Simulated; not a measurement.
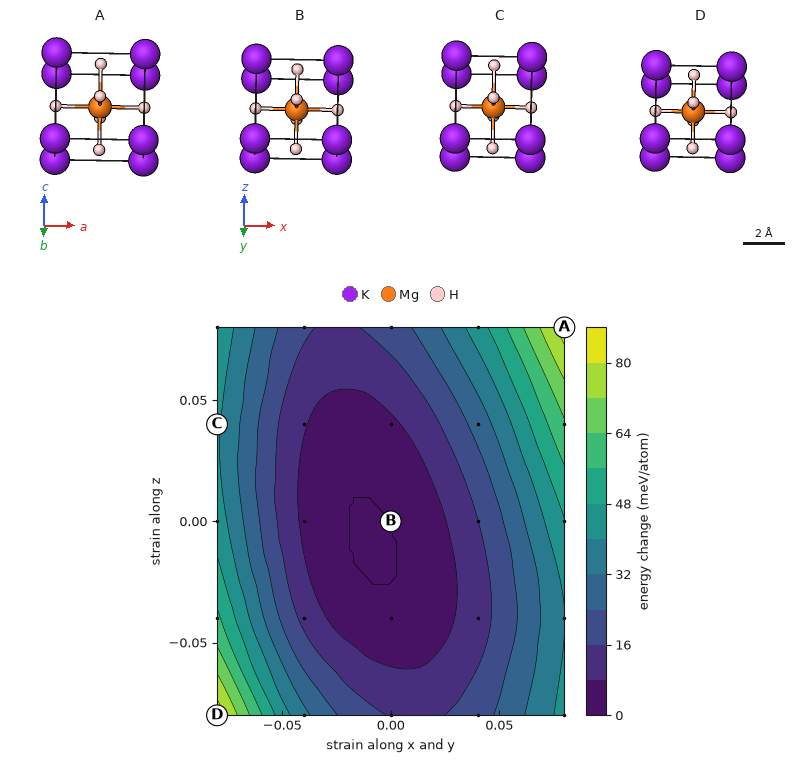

A scan of solid KMgH₃ (Pm-3m): the cell is strained equally along x and y and separately along z, with the atoms kept at their fractional coordinates. x, y and z are the Cartesian axes of the input. The map is interpolated between the computed points (dots). The lettered frames are marked on it. The picture is a ball-and-stick view of the cell of the calculation, seen along the b axis, with a slight tilt.

Theory: DFT r2SCAN, scalar-relativistic, plane waves, PAW. Set-up: plane-wave cutoff 500 eV; k-point mesh 6 × 6 × 6; occupations gaussian; smearing width 0.05 eV; no spin polarisation. Energies (free energies at the smearing named) are counted from the cell as listed in its source, which wasn't relaxed.

**Where is the lowest point of the map, and what else does it tell?**

In pairs of (strain along x and y; strain along z): the lowest computed point lies at (0.000, 0.000) (0.0 meV/atom), the highest at (−0.080, −0.080) (84.7 meV/atom). The valley is tilted: raising the in-plane strain is made harder by raising the strain along z. Over the ranges scanned the energy rises more along the first axis, the in-plane strain. The pressure runs from −6.0 GPa at (0.080, 0.080) to 12.7 GPa at (−0.080, −0.080). The frames lie at A (0.080, 0.080): 83.8 meV/atom, B (0.000, 0.000): 0.0 meV/atom, C (−0.080, 0.040): 41.4 meV/atom, D (−0.080, −0.080): 84.7 meV/atom.

Run times: 24 of the runs behind this (r2SCAN single point; inputs of 5 atoms) needed 3.7 to 8.5 s of wall time each (median 6.5 s), on one thread of Arm Neoverse V1. Launch command: `dft run input.yaml --threads 1 --pin off --max-ram 2560MiB --backend cpu --events-out ev --progress --plain --runs-dir out`. The hosts were shared with other jobs. The program was a development build.
